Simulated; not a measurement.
System: CuPd, space group Pm-3m (No. 221).

Starting cell:
```yaml
crystal:
  lattice:
    - [2.97980, 0.00000, 0.00000]
    - [0.00000, 2.97980, 0.00000]
    - [0.00000, 0.00000, 2.97980]
  atoms:
    - { symbol: Cu, position: [0.00000, 0.00000, 0.00000] }
    - { symbol: Pd, position: [0.50000, 0.50000, 0.50000] }
```

Calculation: volume, enthalpy and cell of a crystal along a series of hydrostatic pressures at zero temperature, keeping its symmetry; changes are against the given cell; the k mesh follows the cell and the gap; plane waves with PAW datasets, Γ-centred k mesh. Level: r2SCAN, no spin polarisation.

| setting | value |
| --- | --- |
| wave cutoff | 500 eV |
| occupations | Gaussian |
| k mesh at zero pressure | 14×14×14 |
| smearing width at zero pressure | 0.1 eV |

What does the calculation give for the volume change against applied pressure? The applied pressure takes the values −2, 0, 2, 5, 10, 20, 40 GPa.

The volume change falls from 1.21 % at applied pressure −2 GPa to −14.32 % at 40 GPa. The solid is metallic at every point.

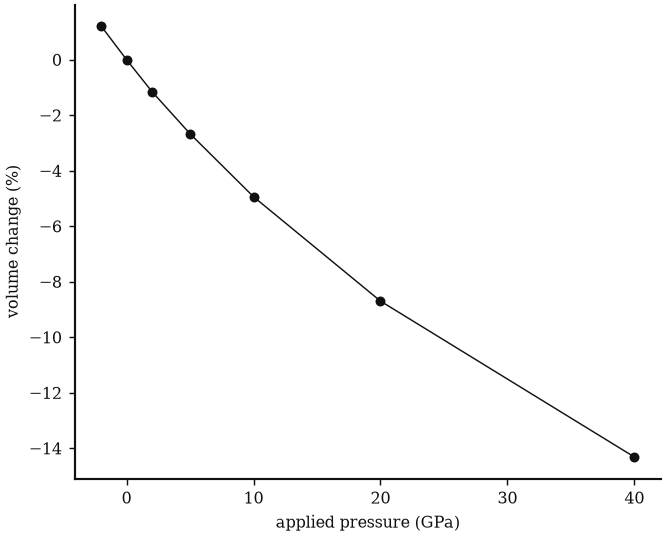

Timing: 7 timed runs behind this (inputs of 2 atoms) needed 30 to 54 s of wall time each (median 33 s), on one thread of Arm Neoverse N1 (where recorded). Of these: r2SCAN cell relaxation, 54 s. Some hosts were shared with other jobs. The program was a development build.
